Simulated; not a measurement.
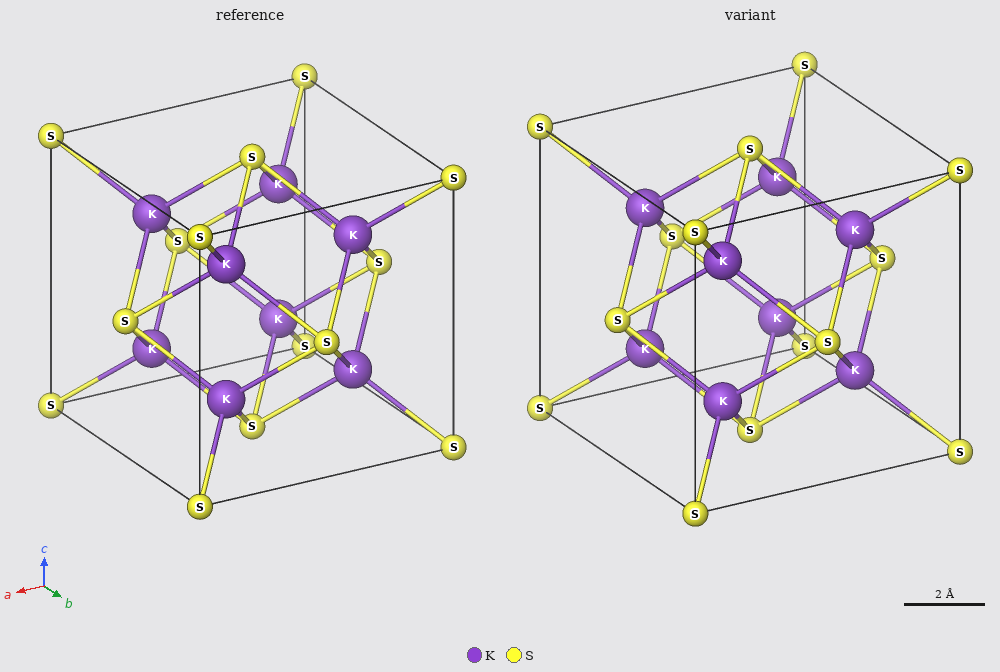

Left: a symmetric starting cell of K2S. Right: the same structure after one change, at the same scale. The picture is a ball-and-stick view of the conventional cell (4 times the calculation's cell), seen from a free direction. Lengths and directions refer to the drawn axes.

The calculation used DFT PBEsol, scalar-relativistic, plane waves, PAW. (plane-wave cutoff 420 eV; k-point mesh 6 × 6 × 6; occupations gaussian; smearing width 0.02 eV; no spin polarisation)

Q: Which change leads from the left to the right?

A: All lengths are scaled by +4.3 % (volume +13.6 %), the atoms keeping their fractional coordinates. No relaxation follows. The starting cell wasn't computed here and needn't be at equilibrium, so the pressure needn't be due to the change alone.

Q: How do the computed properties respond?

A: The pressure is −2.2 GPa (not all of it need come from the change, since the unchanged cell can be under pressure at this level too). All forces vanish by symmetry. Near-neighbour distances before and after: K–S 3.200 → 3.340 Å. The space group stays Fm-3m (No. 225).

Timing: the PBEsol single point behind this (3 atoms in its input) took 1.8 s (wall time) on one thread (processor not recorded). The program was a development build.
